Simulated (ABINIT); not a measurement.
Run report: CdS, optical-spectrum calculation (part 2 of 2)

Continued. System: CdS (F-43m, 2 atoms in the cell). Method: Kohn-Sham DFT of a periodic cell, PBEsol, PseudoDojo NC SR PBEsol v0.4.1 standard, no spin polarisation (ABINIT 10.8.3); cutoff 1278.94 eV, 6×6×6 k-mesh, fixed occupations. The structure derives from an entry of the Crystallography Open Database.

Geometry of the input (Å; fractional positions):
```
0.0000  2.9165  2.9165
2.9165  0.0000  2.9165
2.9165  2.9165  0.0000
Cd 0.0000  0.0000  0.0000
S  0.7500  0.7500  0.7500
```

## What the program printed, continued
```
     iter   Etot(hartree)      deltaE(h)  residm     vres2
 ETOT  1  -177.53159610909    -1.775E+02 3.213E+00 3.850E+04
 ETOT  2  -178.73540019842    -1.204E+00 8.747E-01 8.050E+04
 ETOT  3  -185.20055021285    -6.465E+00 4.196E-01 1.126E+04
 ETOT  4  -185.86022134986    -6.597E-01 1.478E-02 4.786E+03
 ETOT  5  -186.07475115832    -2.145E-01 4.097E-03 2.190E+03
 ETOT  6  -186.15801127706    -8.326E-02 6.961E-04 1.259E+03
 ETOT  7  -186.24399787199    -8.599E-02 2.043E-03 2.915E+02
 ETOT  8  -186.26531087933    -2.131E-02 3.535E-04 5.874E+01
 ETOT  9  -186.26972155180    -4.411E-03 2.082E-04 1.171E+01
 ETOT 10  -186.27080970683    -1.088E-03 3.120E-05 3.384E-03
 ETOT 11  -186.27081604768    -6.341E-06 7.578E-06 5.457E-03
 ETOT 12  -186.27081723080    -1.183E-06 2.545E-07 1.504E-03
 ETOT 13  -186.27081733374    -1.029E-07 2.395E-07 6.509E-04
 ETOT 14  -186.27081738055    -4.681E-08 2.019E-08 1.045E-06
 ETOT 15  -186.27081738103    -4.769E-10 1.743E-08 1.083E-06
 ETOT 16  -186.27081738118    -1.564E-10 1.553E-09 5.189E-07
 ETOT 17  -186.27081738125    -6.898E-11 1.551E-09 2.669E-08
 ETOT 18  -186.27081738126    -1.094E-11 1.416E-10 9.528E-10
 ETOT 19  -186.27081738127    -1.097E-11 1.443E-10 1.022E-10
 ETOT 20  -186.27081738126     1.103E-11 1.284E-11 3.337E-12
 ETOT 21  -186.27081738128    -1.171E-11 1.348E-11 3.773E-13

 At SCF step   21       vres2   =  3.77E-13 < tolvrs=  1.00E-12 =>converged.

 Cartesian components of stress tensor (hartree/bohr^3)
  sigma(1 1)=  1.96732143E-05  sigma(3 2)=  0.00000000E+00
  sigma(2 2)=  1.96732143E-05  sigma(3 1)=  0.00000000E+00
  sigma(3 3)=  1.96732143E-05  sigma(2 1)=  0.00000000E+00

--- !ResultsGS
iteration_state: {dtset: 1, }
comment   : Summary of ground state results
lattice_vectors:
- [  0.0000000,   5.5113862,   5.5113862, ]
- [  5.5113862,   0.0000000,   5.5113862, ]
- [  5.5113862,   5.5113862,   0.0000000, ]
lattice_lengths: [   7.79428,    7.79428,    7.79428, ]
lattice_angles: [ 60.000,  60.000,  60.000, ] # degrees, (23, 13, 12)
lattice_volume:   3.3482088E+02
convergence: {deltae: -1.171E-11, res2:  3.773E-13, residm:  1.348E-11, diffor: null, }
etotal    :  -1.86270817E+02
entropy   :   0.00000000E+00
fermie    :   1.54948967E-01
cartesian_stress_tensor: # hartree/bohr^3
- [  1.96732143E-05,   0.00000000E+00,   0.00000000E+00, ]
- [  0.00000000E+00,   1.96732143E-05,   0.00000000E+00, ]
- [  0.00000000E+00,   0.00000000E+00,   1.96732143E-05, ]
pressure_GPa:  -5.7881E-01
xred      :
- [  0.0000E+00,   0.0000E+00,   0.0000E+00, Cd]
- [  7.5000E-01,   7.5000E-01,   7.5000E-01,  S]
cartesian_forces: # hartree/bohr
- [  3.81687835E-31,   3.81687835E-31,  -1.14506350E-30, ]
- [ -3.81687835E-31,  -3.81687835E-31,   1.14506350E-30, ]
force_length_stats: {min:   1.26591533E-30, max:   1.26591533E-30, mean:   1.26591533E-30, }
...

 Integrated electronic density in atomic spheres:
 ------------------------------------------------
 Atom  Sphere_radius  Integrated_density
    1        2.00000         17.16206164
    2        2.00000          3.90770190
================================================================================

 ----iterations are completed or convergence reached----

 Mean square residual over all n,k,spin=   37.693E-15; max=  13.482E-12
 reduced coordinates (array xred) for    2 atoms
       0.000000000000      0.000000000000      0.000000000000
       0.750000000000      0.750000000000      0.750000000000
 rms dE/dt=  5.9500E-30; max dE/dt=  8.4145E-30; dE/dt below (all hartree)
    1       0.000000000000      0.000000000000      0.000000000000
    2      -0.000000000000     -0.000000000000      0.000000000000

 cartesian coordinates (angstrom) at end:
    1      0.00000000000000     0.00000000000000     0.00000000000000
    2      4.37474999712710     4.37474999712710     4.37474999712710

 cartesian forces (hartree/bohr) at end:
    1      0.00000000000000     0.00000000000000    -0.00000000000000
    2     -0.00000000000000    -0.00000000000000     0.00000000000000
 frms,max,avg= 7.3087656E-31 1.1450635E-30   0.000E+00  0.000E+00  0.000E+00 h/b

 cartesian forces (eV/Angstrom) at end:
    1      0.00000000000000     0.00000000000000    -0.00000000000000
    2     -0.00000000000000    -0.00000000000000     0.00000000000000
 frms,max,avg= 3.7583184E-29 5.8881533E-29   0.000E+00  0.000E+00  0.000E+00 e/A
 length scales=  7.794277171600  7.794277171600  7.794277171600 bohr
              =  4.124553851874  4.124553851874  4.124553851874 angstroms
 Fermi (or HOMO) energy (hartree) =   0.15495   Average Vxc (hartree)=  -0.35284
 Eigenvalues (hartree) for nkpt=  28  k points:
 kpt#   1, nband= 13, wtk=  0.02778, kpt= -0.0833 -0.1667  0.0000 (reduced coord)
  -3.56361   -2.13396   -2.13395   -2.13395   -0.29409   -0.12541   -0.12497   -0.12394
  -0.10935   -0.10840    0.10828    0.14466    0.14698
 prteigrs : prtvol=0 or 1, do not print more k-points.

--- !EnergyTerms
iteration_state     : {dtset: 1, }
comment             : Components of total free energy in Hartree
kinetic             :  6.52801897373012E+01
hartree             :  6.50658077175004E+01
xc                  : -2.72112896778626E+01
Ewald energy        : -9.94062292434348E+01
psp_core            :  2.48379998290984E+00
local_psp           : -1.98034137063045E+02
non_local_psp       :  5.55104116535546E+00
total_energy        : -1.86270817381275E+02
total_energy_eV     : -5.06868715811647E+03
band_energy         : -2.11350987279394E+01
...

 Cartesian components of stress tensor (hartree/bohr^3)
  sigma(1 1)=  1.96732143E-05  sigma(3 2)=  0.00000000E+00
  sigma(2 2)=  1.96732143E-05  sigma(3 1)=  0.00000000E+00
  sigma(3 3)=  1.96732143E-05  sigma(2 1)=  0.00000000E+00

-Cartesian components of stress tensor (GPa)         [Pressure= -5.7881E-01 GPa]
- sigma(1 1)=  5.78805947E-01  sigma(3 2)=  0.00000000E+00
- sigma(2 2)=  5.78805947E-01  sigma(3 1)=  0.00000000E+00
- sigma(3 3)=  5.78805947E-01  sigma(2 1)=  0.00000000E+00

================================================================================
== DATASET  2 ==================================================================

--- !DatasetInfo
iteration_state: {dtset: 2, }
dimensions: {natom: 2, nkpt: 28, mband: 29, nsppol: 1, nspinor: 1, nspden: 1, mpw: 5168, }
cutoff_energies: {ecut:  47.0, pawecutdg:  -1.0, }
electrons: {nelect:   2.60000000E+01, charge:   0.00000000E+00, occopt:   1.00000000E+00, tsmear:   1.00000000E-02, }
meta: {optdriver: 0, ionmov: 0, optcell: 0, iscf: -2, paral_kgb: 0, }
...

 mkfilename : getden/=0, take file _DEN from output of DATASET   1.

 Real(R)+Recip(G) space primitive vectors, cartesian coordinates (Bohr,Bohr^-1):
 R(1)=  0.0000000  5.5113862  5.5113862  G(1)= -0.0907213  0.0907213  0.0907213
 R(2)=  5.5113862  0.0000000  5.5113862  G(2)=  0.0907213 -0.0907213  0.0907213
 R(3)=  5.5113862  5.5113862  0.0000000  G(3)=  0.0907213  0.0907213 -0.0907213
 Unit cell volume ucvol=  3.3482088E+02 bohr^3
 Angles (23,13,12)=  6.00000000E+01  6.00000000E+01  6.00000000E+01 degrees

 getcut: wavevector=  0.0000  0.0000  0.0000  ngfft=  50  50  50
         ecut(hartree)=     47.000   => boxcut(ratio)=   2.07948
--------------------------------------------------------------------------------

================================================================================
 Non-SCF case, kpt    1 ( -0.08333 -0.16667  0.00000), residuals and eigenvalues=
  5.79E-13  2.70E-13  9.08E-14  3.66E-13  8.45E-13  1.38E-13  2.31E-13  4.52E-13
  4.45E-13  5.29E-13  9.86E-13  6.68E-13  7.71E-13  2.82E-13  1.97E-13  1.80E-13
  2.32E-13  3.24E-13  6.64E-13  8.19E-13  6.40E-13  9.78E-14  4.51E-13  5.16E-13
  9.02E-13  3.13E-11  8.52E-10  1.70E-06  4.28E-06
 -3.5636E+00 -2.1340E+00 -2.1340E+00 -2.1340E+00 -2.9409E-01 -1.2541E-01
 -1.2497E-01 -1.2394E-01 -1.0935E-01 -1.0840E-01  1.0828E-01  1.4466E-01
  1.4698E-01  2.4021E-01  3.7066E-01  4.0773E-01  4.1006E-01  5.1770E-01
  5.6715E-01  6.0912E-01  6.3979E-01  6.7612E-01  6.9715E-01  8.0589E-01
  8.8457E-01  8.9241E-01  9.4818E-01  1.0067E+00  1.0404E+00
 prteigrs : prtvol=0 or 1, do not print more k-points.

--- !ResultsGS
iteration_state: {dtset: 2, }
comment   : Summary of ground state results
lattice_vectors:
- [  0.0000000,   5.5113862,   5.5113862, ]
- [  5.5113862,   0.0000000,   5.5113862, ]
- [  5.5113862,   5.5113862,   0.0000000, ]
lattice_lengths: [   7.79428,    7.79428,    7.79428, ]
lattice_angles: [ 60.000,  60.000,  60.000, ] # degrees, (23, 13, 12)
lattice_volume:   3.3482088E+02
convergence: {deltae:  0.000E+00, res2:  0.000E+00, residm:  9.977E-13, diffor:  0.000E+00, }
etotal    :  -1.86270817E+02
entropy   :   0.00000000E+00
fermie    :   1.54948967E-01
cartesian_stress_tensor: null
pressure_GPa: null
xred      :
- [  0.0000E+00,   0.0000E+00,   0.0000E+00, Cd]
- [  7.5000E-01,   7.5000E-01,   7.5000E-01,  S]
cartesian_forces: null
force_length_stats: {min: null, max: null, mean: null, }
...

 Integrated electronic density in atomic spheres:
 ------------------------------------------------
 Atom  Sphere_radius  Integrated_density
    1        2.00000         17.16206164
    2        2.00000          3.90770190
================================================================================

 ----iterations are completed or convergence reached----

 Mean square residual over all n,k,spin=   44.493E-14; max=  99.765E-14
 reduced coordinates (array xred) for    2 atoms
       0.000000000000      0.000000000000      0.000000000000
       0.750000000000      0.750000000000      0.750000000000

 cartesian coordinates (angstrom) at end:
    1      0.00000000000000     0.00000000000000     0.00000000000000
    2      4.37474999712710     4.37474999712710     4.37474999712710
 length scales=  7.794277171600  7.794277171600  7.794277171600 bohr
              =  4.124553851874  4.124553851874  4.124553851874 angstroms
 Eigenvalues (hartree) for nkpt=  28  k points:
 kpt#   1, nband= 29, wtk=  0.02778, kpt= -0.0833 -0.1667  0.0000 (reduced coord)
  -3.56361   -2.13396   -2.13395   -2.13395   -0.29409   -0.12541   -0.12497   -0.12394
  -0.10935   -0.10840    0.10828    0.14466    0.14698    0.24021    0.37066    0.40773
   0.41006    0.51770    0.56715    0.60912    0.63979    0.67612    0.69715    0.80589
   0.88457    0.89241    0.94818    1.00670    1.04039
 prteigrs : prtvol=0 or 1, do not print more k-points.

================================================================================
== DATASET  3 ==================================================================

--- !DatasetInfo
iteration_state: {dtset: 3, }
dimensions: {natom: 2, nkpt: 28, mband: 25, nsppol: 1, nspinor: 1, nspden: 1, mpw: 5168, }
cutoff_energies: {ecut:  47.0, pawecutdg:  -1.0, }
electrons: {nelect:   2.60000000E+01, charge:   0.00000000E+00, occopt:   1.00000000E+00, tsmear:   1.00000000E-02, }
meta: {optdriver: 8, wfk_task: 7, }
...

 mkfilename : getwfk/=0, take file _WFK from output of DATASET   2.

--------------------------------------------------------------------------------

 Computation of velocity matrix elements (DDK)

 Parameters extracted from the Abinit header:
    ecut:     47.0
    nkpt:    864
    mband:   29
    nsppol:  1
    nspinor: 1
    useylm:  0
    inclvkb: 2
    bmin: 1, bmax: 29
    Computing diagonal and off-diagonal matrix elements
    Between band index bmin: 1, bmax: 29

== END DATASET(S) ==============================================================
================================================================================

 -outvars: echo values of variables after computation  --------
            acell      7.7942771716E+00  7.7942771716E+00  7.7942771716E+00 Bohr
           etotal1    -1.8627081738E+02
           etotal3     0.0000000000E+00
            fcart1     3.8168783460E-31  3.8168783460E-31 -1.1450635038E-30
                      -3.8168783460E-31 -3.8168783460E-31  1.1450635038E-30
            fcart3     0.0000000000E+00  0.0000000000E+00  0.0000000000E+00
                       0.0000000000E+00  0.0000000000E+00  0.0000000000E+00
            rprim      0.0000000000E+00  7.0710678120E-01  7.0710678120E-01
                       7.0710678120E-01  0.0000000000E+00  7.0710678120E-01
                       7.0710678120E-01  7.0710678120E-01  0.0000000000E+00
           strten1     1.9673214267E-05  1.9673214267E-05  1.9673214267E-05
                       0.0000000000E+00  0.0000000000E+00  0.0000000000E+00
           strten3     0.0000000000E+00  0.0000000000E+00  0.0000000000E+00
                       0.0000000000E+00  0.0000000000E+00  0.0000000000E+00
           xangst      0.0000000000E+00  0.0000000000E+00  0.0000000000E+00
                       4.3747499971E+00  4.3747499971E+00  4.3747499971E+00
             xred      0.0000000000E+00  0.0000000000E+00  0.0000000000E+00
                       7.5000000000E-01  7.5000000000E-01  7.5000000000E-01
 Calculation completed.
```

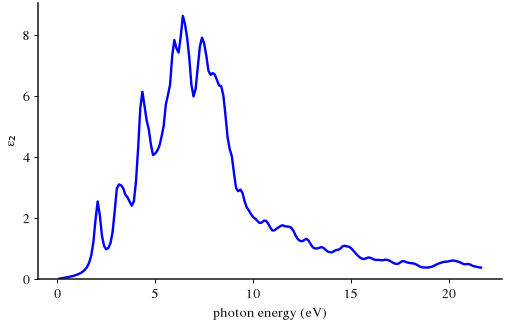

Imaginary part of the dielectric function (first component that the program prints). The highest peak, 8.6, lies at 6.42 eV.
